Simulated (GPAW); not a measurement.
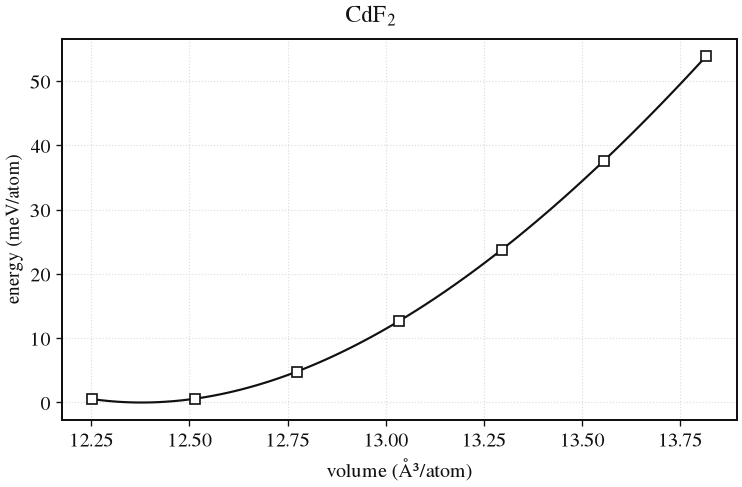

The figure shows the energy against volume for CdF₂, space group Fm-3m (No. 225).

Starting cell:
```yaml
crystal:
  lattice:
    - [0.00000, 2.69400, 2.69400]
    - [2.69400, 0.00000, 2.69400]
    - [2.69400, 2.69400, 0.00000]
  atoms:
    - { symbol: Cd, position: [0.00000, 0.00000, 0.00000] }
    - { symbol: F, position: [0.75000, 0.75000, 0.75000] }
    - { symbol: F, position: [0.25000, 0.25000, 0.25000] }
```

Calculation (GPAW 26.7.0): PAW DFT in plane waves, on a grid or in atomic orbitals, no spin polarisation; energies at scaled volumes of the given cell, shape and fractions fixed, counted from the fit's minimum, third-order Birch-Murnaghan fit. Level: LDA.

- k mesh: 9×9×9
- occupations: Fermi–Dirac
- smearing width: 0.05 eV
- potentials: GPAW PAW data sets (gpaw data 1.2.1)
- wave cutoff: 800 eV
- program settings: basis pw

This calculation gives: equilibrium volume 12.38 Å³/atom and bulk modulus 130 GPa.

Now Cd is replaced by Ba on all its sites, which gives BaF₂ in the same structure. The second calculation uses k mesh 6×6×6. Predict the effect.

The equilibrium volume rises from 12.38 to 18.72 Å³/atom (+51 %) and the bulk modulus falls from 130 to 74 GPa (−43 %).

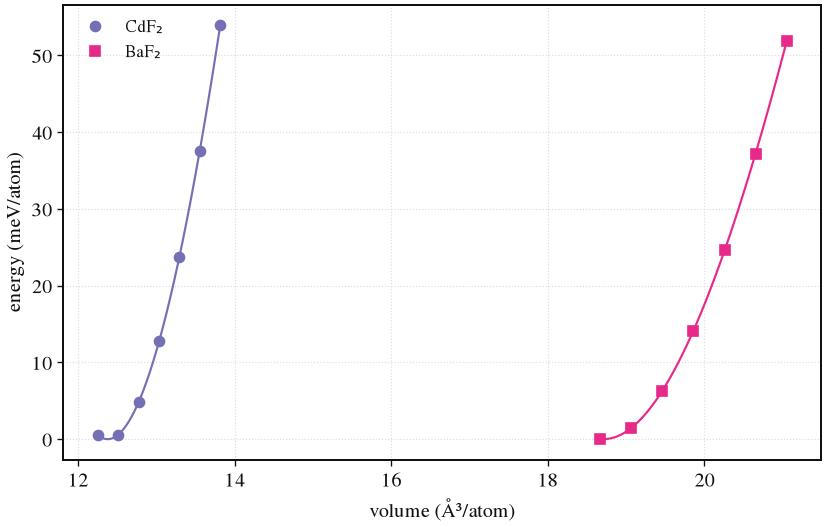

The two results together.

For BaF₂, limits of the calculation: the fit and the printed pressures may not fully agree, or the minimum may lie near the end of the range.

V0 and the bulk modulus come from third-order Birch–Murnaghan fits.

Time and hardware: of two timed runs behind this (LDA equation of state; inputs of 3 atoms), the shorter took 1.7 min of wall time and the longer 2.8 min, on one thread of Arm Neoverse V2 or Intel Xeon Platinum 8375C (Ice Lake). The hosts were shared, so the times are rough.
